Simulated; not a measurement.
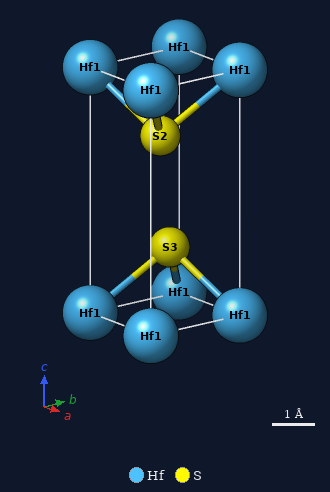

*The input geometry (ball-and-stick view of the cell of the calculation, seen slightly off an axis; atoms are numbered from 1 in the order of the input).*

Geometry relaxation, with input and output: HfS₂ (part 1 of 2)

- system: HfS₂ (3 atoms in the cell)
- method: DFT PBEsol, scalar-relativistic, plane waves, PAW, no spin polarisation

The structure derives from a Materials Project entry. It belongs to a series of runs on one base structure; here: relaxed at 6 GPa. Figures and captions count atoms from 1; the log counts them from 0 in places.

**The program's output**
```
Engine: dft, x86_64-unknown-linux-gnu
Pseudopotentials: kind: paw
Pseudopotential: Hf, paw, valence charge 26, recommended cutoff 420 eV (normal), Hf.paw
Pseudopotential: S, paw, valence charge 6, recommended cutoff 420 eV (normal), S.paw
Functional definition: PBEsol
  exchange = pbesol_x
  correlation = pbesol_c
Crystal: 3 atoms, lattice volume = 66.455 Å³
Basis set: ecut = 420 eV, 1291 PW (Γ), exchange–correlation on 50×50×80 points (8 copies of the dense FFT grid, shifted against one another)
Bands: 23, of which v1, the nominal top of the filled ones, is band 19 counted from 1 (18 counted from 0)
Symmetry: 12 space group operations
Space group: P-3m1 (ITA 164), of the structure as read, at distance tolerance 4.1e-5 Å
k-points: 100 of 864
Non-local potential: Hf, projectors of the file, l = 0: 3, l = 1: 2, l = 2: 2, l = 3: 3
Non-local potential: S, projectors of the file, l = 0: 2, l = 1: 2, l = 2: 2
PAW form: soft (Blöchl's): semilocal exchange-correlation on the pseudo side does not see the compensation charge
PAW frozen core: Hf, regenerated for the run's functional, and the local potential with it (the file was generated under x = pbe(κ = 0.804, μ = 0.2195149727645171), c = pbe(β = 0.06672455060314922))
PAW frozen core: S, regenerated for the run's functional, and the local potential with it (the file was generated under x = pbe(κ = 0.804, μ = 0.2195149727645171), c = pbe(β = 0.06672455060314922))
PAW one-centre angular grid: Hf, 590 points (default); XC on 64 Gauss nodes
PAW one-centre angular grid: S, 110 points (default); XC on 64 Gauss nodes
Initial density: superposition of atomic densities (neutral atoms: chi_scale 0, normalization atom), corrected by the library's trained network
Initial wavefunctions: pseudopotential atomic-orbital guess
Functional: x = pbesol(κ = 0.804, μ = 0.12345679012345678), c = pbesol(β = 0.046)
SCF iter   1: F=—  HF=-17372.582685 eV  |F-HF|=—  |Δ(HF+E_count)|=         —  Δρ=5.50e-3  dr2=4.00e-2  ethr=1.77e-3  ⟨swp⟩=5.0  Hψ=8694  notcnv=0  defer=190
preconditioner: auto → Resta (q_TF=auto, 2.486 Å⁻¹)  ε∞=5.6  [insulator: Δε(μ)=0.834 eV  Ē_g=11.671 eV  n_scr=22 (ndim 8)  ℏωp=24.9 eV  f_vac=0.076  ε∞_Penn≈5.6]
SCF iter   2: F=—  HF=-17372.574550 eV  |F-HF|=—  |Δ(HF+E_count)|=   8.13e-3  Δρ=1.72e-3  dr2=2.23e-3  ethr=1.05e-4  ⟨swp⟩=2.0  Hψ=3633  notcnv=0  defer=195
SCF iter   3: F=—  HF=-17372.574445 eV  |F-HF|=—  |Δ(HF+E_count)|=   1.06e-4  Δρ=7.02e-4  dr2=3.29e-4  ethr=5.86e-6  ⟨swp⟩=2.0  Hψ=3991  notcnv=0  defer=196
SCF iter   4: F=—  HF=-17372.574488 eV  |F-HF|=—  |Δ(HF+E_count)|=   4.34e-5  Δρ=3.52e-4  dr2=1.19e-4  ethr=8.66e-7  ⟨swp⟩=2.1  Hψ=3961  notcnv=0  defer=103
SCF iter   5: F=—  HF=-17372.574515 eV  |F-HF|=—  |Δ(HF+E_count)|=   2.68e-5  Δρ=9.71e-5  dr2=5.82e-6  ethr=3.12e-7  ⟨swp⟩=2.0  Hψ=3773  notcnv=0  defer=11
SCF iter   6: F=—  HF=-17372.574525 eV  |F-HF|=—  |Δ(HF+E_count)|=   1.05e-5  Δρ=2.94e-5  dr2=8.34e-7  ethr=1.53e-8  ⟨swp⟩=2.0  Hψ=4200  notcnv=0
SCF iter   7: F=-17372.574526 eV  HF=-17372.574526 eV  |F-HF|=4.55e-8  |Δ(HF+E_count)|=   6.39e-7  Δρ=7.26e-6  dr2=4.54e-8  ethr=2.63e-10  ⟨swp⟩=5.2  Hψ=11987  notcnv=0
SCF 1 converged in 7 iterations: F = -17372.574526 eV  dr2 = 4.54e-8
  greatest PAW one-centre occupation: 0.998 electrons in one spin orbital (limit 2), on the Hf atom at site 0 (counted from 0), in its partial waves of l = 3
relax step   1: F+E_penalty+E_count = -17372.57452588 eV  Δ(F+E_penalty+E_count) = +0.000e0 eV  max|allowed force component| = 3.890e-5 eV/Å  Δτ_max = 0.0000 Å  P = -0.000 GPa  Ω = 66.455 Å³  (7 SCF iters, dr2 threshold 1.00e-7 eV, accepted)
Crystal: 3 atoms, lattice volume = 58.595 Å³
Basis set: ecut = 420 eV, 1129 PW (Γ), exchange–correlation on 50×50×80 points (8 copies of the dense FFT grid, shifted against one another)
Initial density: handed on by an earlier stage of this run
Initial wavefunctions: those handed on with the density
iter 1 solved again at ethr=1.38e-3 eV; its pass at ethr=3.10e-3 eV (dr2=5.26e-1 eV) is discarded
SCF iter   1: F=—  HF=-17372.567514 eV  |F-HF|=—  |Δ(HF+E_count)|=         —  Δρ=1.46e-2  dr2=5.34e-1  ethr=1.38e-3  ⟨swp⟩=1.0  Hψ=11181  notcnv=0  defer=88
preconditioner: auto → Resta (q_TF=auto, 2.538 Å⁻¹)  ε∞=6.0  [insulator: Δε(μ)=0.098 eV  Ē_g=11.858 eV  n_scr=22 (ndim 8)  ℏωp=26.6 eV  f_vac=0.013  ε∞_Penn≈6.0]
SCF iter   2: F=—  HF=-17372.467783 eV  |F-HF|=—  |Δ(HF+E_count)|=   9.97e-2  Δρ=5.50e-3  dr2=5.09e-2  ethr=1.38e-3  ⟨swp⟩=2.0  Hψ=3010  notcnv=0  defer=169
SCF iter   3: F=—  HF=-17372.454827 eV  |F-HF|=—  |Δ(HF+E_count)|=   1.30e-2  Δρ=2.21e-3  dr2=7.39e-3  ethr=1.34e-4  ⟨swp⟩=2.0  Hψ=3812  notcnv=0  defer=193
SCF iter   4: F=—  HF=-17372.452906 eV  |F-HF|=—  |Δ(HF+E_count)|=   1.92e-3  Δρ=1.32e-3  dr2=1.43e-3  ethr=1.95e-5  ⟨swp⟩=2.2  Hψ=3939  notcnv=0  defer=197
SCF iter   5: F=—  HF=-17372.452631 eV  |F-HF|=—  |Δ(HF+E_count)|=   2.76e-4  Δρ=5.30e-4  dr2=1.69e-4  ethr=3.78e-6  ⟨swp⟩=2.0  Hψ=3999  notcnv=0  defer=191
SCF iter   6: F=—  HF=-17372.452682 eV  |F-HF|=—  |Δ(HF+E_count)|=   5.11e-5  Δρ=9.92e-5  dr2=5.60e-6  ethr=4.44e-7  ⟨swp⟩=2.0  Hψ=3690  notcnv=0  defer=83
SCF iter   7: F=—  HF=-17372.452688 eV  |F-HF|=—  |Δ(HF+E_count)|=   6.40e-6  Δρ=2.01e-5  dr2=3.27e-7  ethr=1.47e-8  ⟨swp⟩=2.0  Hψ=3767  notcnv=0  defer=101
SCF iter   8: F=-17372.452689 eV  HF=-17372.452689 eV  |F-HF|=5.87e-9  |Δ(HF+E_count)|=   2.94e-7  Δρ=6.50e-6  dr2=2.95e-8  ethr=7.89e-10  ⟨swp⟩=8.6  Hψ=12653  notcnv=0
SCF 2 converged in 8 iterations: F = -17372.452689 eV  dr2 = 2.95e-8
relax step   2: F+E_penalty+E_count = -17372.45268866 eV  Δ(F+E_penalty+E_count) = +1.218e-1 eV  max|allowed force component| = 8.448e-2 eV/Å  Δτ_max = 0.1232 Å  P = +6.430 GPa  Ω = 58.595 Å³  energy of the carried Pulay correction = +1.182e-3 eV  (8 SCF iters, dr2 threshold 3.00e-7 eV, accepted)
Crystal: 3 atoms, lattice volume = 56.529 Å³
Basis set: ecut = 420 eV, 1103 PW (Γ), exchange–correlation on 50×50×80 points (8 copies of the dense FFT grid, shifted against one another)
iter 1 solved again at ethr=4.93e-5 eV; its pass at ethr=3.10e-3 eV (dr2=1.87e-2 eV) is discarded
SCF iter   1: F=—  HF=-17372.409506 eV  |F-HF|=—  |Δ(HF+E_count)|=         —  Δρ=4.70e-3  dr2=1.84e-2  ethr=4.93e-5  ⟨swp⟩=2.0  Hψ=13433  notcnv=0  defer=186
preconditioner: auto → Resta (q_TF=auto, 2.554 Å⁻¹)  ε∞=6.2  [insulator: Δε(μ)=0.051 eV  Ē_g=11.849 eV  n_scr=22 (ndim 8)  ℏωp=27.1 eV  f_vac=0.006  ε∞_Penn≈6.2]
SCF iter   2: F=—  HF=-17372.406039 eV  |F-HF|=—  |Δ(HF+E_count)|=   3.47e-3  Δρ=2.58e-3  dr2=4.52e-3  ethr=4.84e-5  ⟨swp⟩=2.1  Hψ=2895  notcnv=0  defer=175
SCF iter   3: F=—  HF=-17372.405301 eV  |F-HF|=—  |Δ(HF+E_count)|=   7.39e-4  Δρ=5.23e-4  dr2=2.13e-4  ethr=1.19e-5  ⟨swp⟩=2.3  Hψ=4033  notcnv=0  defer=196
SCF iter   4: F=—  HF=-17372.405271 eV  |F-HF|=—  |Δ(HF+E_count)|=   2.91e-5  Δρ=3.46e-4  dr2=5.59e-5  ethr=5.61e-7  ⟨swp⟩=3.2  Hψ=5124  notcnv=0  defer=196
SCF iter   5: F=—  HF=-17372.405261 eV  |F-HF|=—  |Δ(HF+E_count)|=   1.03e-5  Δρ=1.18e-4  dr2=1.04e-5  ethr=1.47e-7  ⟨swp⟩=2.9  Hψ=5109  notcnv=0  defer=177
SCF iter   6: F=—  HF=-17372.405265 eV  |F-HF|=—  |Δ(HF+E_count)|=   3.91e-6  Δρ=3.59e-5  dr2=1.45e-6  ethr=2.74e-8  ⟨swp⟩=2.7  Hψ=3912  notcnv=0  defer=179
SCF iter   7: F=-17372.405266 eV  HF=-17372.405266 eV  |F-HF|=2.11e-9  |Δ(HF+E_count)|=   8.30e-7  Δρ=1.11e-5  dr2=8.96e-8  ethr=7.89e-10  ⟨swp⟩=10.2  Hψ=16072  notcnv=0
SCF 3 converged in 7 iterations: F = -17372.405266 eV  dr2 = 8.96e-8
relax step   3: F+E_penalty+E_count = -17372.40526593 eV  Δ(F+E_penalty+E_count) = +4.742e-2 eV  max|allowed force component| = 1.591e-1 eV/Å  Δτ_max = 0.0692 Å  P = +6.640 GPa  Ω = 56.529 Å³  energy of the carried Pulay correction = +1.517e-3 eV  (7 SCF iters, dr2 threshold 3.00e-7 eV, accepted)
Crystal: 3 atoms, lattice volume = 57.921 Å³
Basis set: ecut = 420 eV, 1105 PW (Γ), exchange–correlation on 50×50×80 points (8 copies of the dense FFT grid, shifted against one another)
iter 1 solved again at ethr=5.01e-5 eV; its pass at ethr=3.10e-3 eV (dr2=1.90e-2 eV) is discarded
SCF iter   1: F=—  HF=-17372.467426 eV  |F-HF|=—  |Δ(HF+E_count)|=         —  Δρ=2.93e-3  dr2=1.88e-2  ethr=5.01e-5  ⟨swp⟩=2.0  Hψ=11341  notcnv=0  defer=186
preconditioner: auto → Resta (q_TF=auto, 2.543 Å⁻¹)  ε∞=6.1  [insulator: Δε(μ)=0.210 eV  Ē_g=11.808 eV  n_scr=22 (ndim 8)  ℏωp=26.7 eV  f_vac=0.014  ε∞_Penn≈6.1]
SCF iter   2: F=—  HF=-17372.463667 eV  |F-HF|=—  |Δ(HF+E_count)|=   3.76e-3  Δρ=1.28e-3  dr2=2.50e-3  ethr=4.95e-5  ⟨swp⟩=2.2  Hψ=3005  notcnv=0  defer=189
SCF iter   3: F=—  HF=-17372.463071 eV  |F-HF|=—  |Δ(HF+E_count)|=   5.96e-4  Δρ=5.66e-4  dr2=2.74e-4  ethr=6.58e-6  ⟨swp⟩=2.9  Hψ=4315  notcnv=0  defer=197
SCF iter   4: F=—  HF=-17372.462968 eV  |F-HF|=—  |Δ(HF+E_count)|=   1.02e-4  Δρ=2.87e-4  dr2=1.02e-4  ethr=7.20e-7  ⟨swp⟩=2.2  Hψ=4363  notcnv=0  defer=157
SCF iter   5: F=—  HF=-17372.462949 eV  |F-HF|=—  |Δ(HF+E_count)|=   1.95e-5  Δρ=1.44e-4  dr2=1.09e-5  ethr=2.68e-7  ⟨swp⟩=2.0  Hψ=3645  notcnv=0  defer=164
SCF iter   6: F=—  HF=-17372.462954 eV  |F-HF|=—  |Δ(HF+E_count)|=   5.09e-6  Δρ=4.01e-5  dr2=7.91e-7  ethr=2.87e-8  ⟨swp⟩=2.0  Hψ=4178  notcnv=0  defer=164
SCF iter   7: F=-17372.462954 eV  HF=-17372.462954 eV  |F-HF|=2.03e-7  |Δ(HF+E_count)|=   1.18e-7  Δρ=1.54e-5  dr2=8.72e-8  ethr=7.89e-10  ⟨swp⟩=10.2  Hψ=16574  notcnv=0
SCF 4 converged in 7 iterations: F = -17372.462954 eV  dr2 = 8.72e-8
relax step   4: F+E_penalty+E_count = -17372.46295374 eV  Δ(F+E_penalty+E_count) = -5.769e-2 eV  max|allowed force component| = 3.222e-3 eV/Å  Δτ_max = 0.0362 Å  P = +5.653 GPa  Ω = 57.921 Å³  energy of the carried Pulay correction = +1.290e-3 eV  (7 SCF iters, dr2 threshold 3.00e-7 eV, accepted)
Crystal: 3 atoms, lattice volume = 57.616 Å³
iter 1 solved again at ethr=2.18e-6 eV; its pass at ethr=3.10e-3 eV (dr2=8.30e-4 eV) is discarded
SCF iter   1: F=—  HF=-17372.452197 eV  |F-HF|=—  |Δ(HF+E_count)|=         —  Δρ=5.89e-4  dr2=7.53e-4  ethr=2.18e-6  ⟨swp⟩=2.9  Hψ=10790  notcnv=0  defer=196
preconditioner: auto → Resta (q_TF=auto, 2.545 Å⁻¹)  ε∞=6.1  [insulator: Δε(μ)=0.123 eV  Ē_g=11.821 eV  n_scr=22 (ndim 8)  ℏωp=26.8 eV  f_vac=0.012  ε∞_Penn≈6.1]
SCF iter   2: F=—  HF=-17372.452055 eV  |F-HF|=—  |Δ(HF+E_count)|=   1.42e-4  Δρ=2.61e-4  dr2=1.02e-4  ethr=1.98e-6  ⟨swp⟩=2.0  Hψ=2783  notcnv=0  defer=196
SCF iter   3: F=—  HF=-17372.452045 eV  |F-HF|=—  |Δ(HF+E_count)|=   9.91e-6  Δρ=9.17e-5  dr2=1.04e-5  ethr=2.69e-7  ⟨swp⟩=2.0  Hψ=3754  notcnv=0  defer=82
SCF iter   4: F=—  HF=-17372.452041 eV  |F-HF|=—  |Δ(HF+E_count)|=   3.27e-6  Δρ=6.11e-5  dr2=2.53e-6  ethr=2.73e-8  ⟨swp⟩=2.0  Hψ=4198  notcnv=0  defer=89
SCF iter   5: F=-17372.452041 eV  HF=-17372.452041 eV  |F-HF|=1.04e-7  |Δ(HF+E_count)|=   2.41e-7  Δρ=2.01e-5  dr2=2.81e-7  ethr=7.89e-10  ⟨swp⟩=8.9  Hψ=17120  notcnv=0
SCF 5 converged in 5 iterations: F = -17372.452041 eV  dr2 = 2.81e-7
relax step   5: F+E_penalty+E_count = -17372.45204120 eV  Δ(F+E_penalty+E_count) = +1.091e-2 eV  max|allowed force component| = 1.684e-4 eV/Å  Δτ_max = 0.0058 Å  P = +5.980 GPa  Ω = 57.616 Å³  energy of the carried Pulay correction = +1.339e-3 eV  (5 SCF iters, dr2 threshold 3.00e-7 eV, accepted)
Crystal: 3 atoms, lattice volume = 57.592 Å³
iter 1 solved again at ethr=1.02e-8 eV; its pass at ethr=3.10e-3 eV (dr2=3.88e-6 eV) is discarded
SCF iter   1: F=—  HF=-17372.451154 eV  |F-HF|=—  |Δ(HF+E_count)|=         —  Δρ=4.77e-5  dr2=3.55e-6  ethr=1.02e-8  ⟨swp⟩=2.6  Hψ=11086  notcnv=0
preconditioner: auto → Resta (q_TF=auto, 2.546 Å⁻¹)  ε∞=6.1  [insulator: Δε(μ)=0.128 eV  Ē_g=11.821 eV  n_scr=22 (ndim 8)  ℏωp=26.8 eV  f_vac=0.012  ε∞_Penn≈6.1]
SCF iter   2: F=—  HF=-17372.451171 eV  |F-HF|=—  |Δ(HF+E_count)|=   1.69e-5  Δρ=2.92e-5  dr2=9.82e-7  ethr=9.35e-9  ⟨swp⟩=1.9  Hψ=2547  notcnv=0
SCF iter   3: F=—  HF=-17372.451171 eV  |F-HF|=—  |Δ(HF+E_count)|=   6.07e-9  Δρ=9.65e-6  dr2=1.18e-7  ethr=2.58e-9  ⟨swp⟩=2.0  Hψ=3784  notcnv=0
SCF iter   4: F=—  HF=-17372.451171 eV  |F-HF|=—  |Δ(HF+E_count)|=   2.46e-8  Δρ=5.37e-6  dr2=1.82e-8  ethr=3.11e-10  ⟨swp⟩=2.2  Hψ=4448  notcnv=0
SCF iter   5: F=-17372.451171 eV  HF=-17372.451171 eV  |F-HF|=2.14e-9  |Δ(HF+E_count)|=   3.73e-9  Δρ=1.95e-6  dr2=2.27e-9  ethr=1.82e-11  ⟨swp⟩=9.1  Hψ=14940  notcnv=0
SCF 6 converged in 5 iterations: F = -17372.451171 eV  dr2 = 2.27e-9
relax step   6: F+E_penalty+E_count = -17372.45117052 eV  Δ(F+E_penalty+E_count) = +8.707e-4 eV  max|allowed force component| = 3.443e-4 eV/Å  Δτ_max = 0.0006 Å  P = +5.999 GPa  Ω = 57.592 Å³  energy of the carried Pulay correction = +1.343e-3 eV  (5 SCF iters, dr2 threshold 6.92e-9 eV, accepted)
Basis set: ecut = 420 eV, 1105 PW (Γ), exchange–correlation on 48×48×80 points (8 copies of the dense FFT grid, shifted against one another)
Initial wavefunctions: pseudopotential atomic-orbital guess (no wavefunctions were taken with the density)
iter 1 solved again at ethr=2.23e-7 eV; its pass at ethr=3.10e-3 eV (dr2=8.46e-5 eV) is discarded
SCF iter   1: F=—  HF=-17372.450051 eV  |F-HF|=—  |Δ(HF+E_count)|=         —  Δρ=1.11e-4  dr2=7.90e-7  ethr=2.23e-7  ⟨swp⟩=3.0  Hψ=14587  notcnv=0  defer=196
preconditioner: auto → Resta (q_TF=auto, 2.546 Å⁻¹)  ε∞=6.1  [insulator: Δε(μ)=0.129 eV  Ē_g=11.821 eV  n_scr=22 (ndim 8)  ℏωp=26.8 eV  f_vac=0.012  ε∞_Penn≈6.1]
SCF iter   2: F=—  HF=-17372.450049 eV  |F-HF|=—  |Δ(HF+E_count)|=   1.33e-6  Δρ=8.46e-5  dr2=2.22e-6  ethr=2.08e-9  ⟨swp⟩=3.2  Hψ=4838  notcnv=0  defer=81
SCF iter   3: F=—  HF=-17372.450049 eV  |F-HF|=—  |Δ(HF+E_count)|=   3.72e-7  Δρ=4.30e-5  dr2=3.11e-7  ethr=2.08e-9  ⟨swp⟩=2.0  Hψ=4186  notcnv=0  defer=79
SCF iter   4: F=—  HF=-17372.450049 eV  |F-HF|=—  |Δ(HF+E_count)|=   7.83e-8  Δρ=1.12e-5  dr2=2.52e-8  ethr=8.19e-10  ⟨swp⟩=2.6  Hψ=4280  notcnv=0  defer=81
SCF iter   5: F=—  HF=-17372.450049 eV  |F-HF|=—  |Δ(HF+E_count)|=   6.55e-9  Δρ=1.91e-6  dr2=5.63e-10  ethr=6.62e-11  ⟨swp⟩=2.0  Hψ=4090  notcnv=0  defer=81
SCF iter   6: F=—  HF=-17372.450049 eV  |F-HF|=—  |Δ(HF+E_count)|=  7.64e-10  Δρ=3.94e-7  dr2=3.31e-11  ethr=1.48e-12  ⟨swp⟩=2.0  Hψ=4138  notcnv=0  defer=81
SCF iter   7: F=-17372.450049 eV  HF=-17372.450049 eV  |F-HF|=3.64e-12  |Δ(HF+E_count)|=  2.18e-11  Δρ=5.86e-8  dr2=2.38e-12  ethr=1.00e-12  ⟨swp⟩=7.7  Hψ=12363  notcnv=0
SCF 7 converged in 7 iterations: F = -17372.450049 eV  dr2 = 2.38e-12
relax step   7: F+E_penalty+E_count = -17372.45004905 eV  Δ(F+E_penalty+E_count) = +1.121e-3 eV  max|allowed force component| = 2.630e-4 eV/Å  Δτ_max = 0.0000 Å  P = +5.995 GPa  Ω = 57.592 Å³  stress off target by 7.16e-3 GPa  SCF on the basis re-selected at this cell (its energy is not comparable with the rows above)  (7 SCF iters)
```

Cost: the PBEsol cell relaxation behind this (3 atoms in its input) took 57 s of wall time on one thread of Intel Xeon Platinum 8375C (Ice Lake), with a peak memory of 0.49 GiB. Command: `dft run input.yaml --threads 1 --pin off --max-ram 3072MiB --backend cpu --events-out ev --progress --plain --runs-dir out`. The host was shared, so the time is rough. The program was a development build.
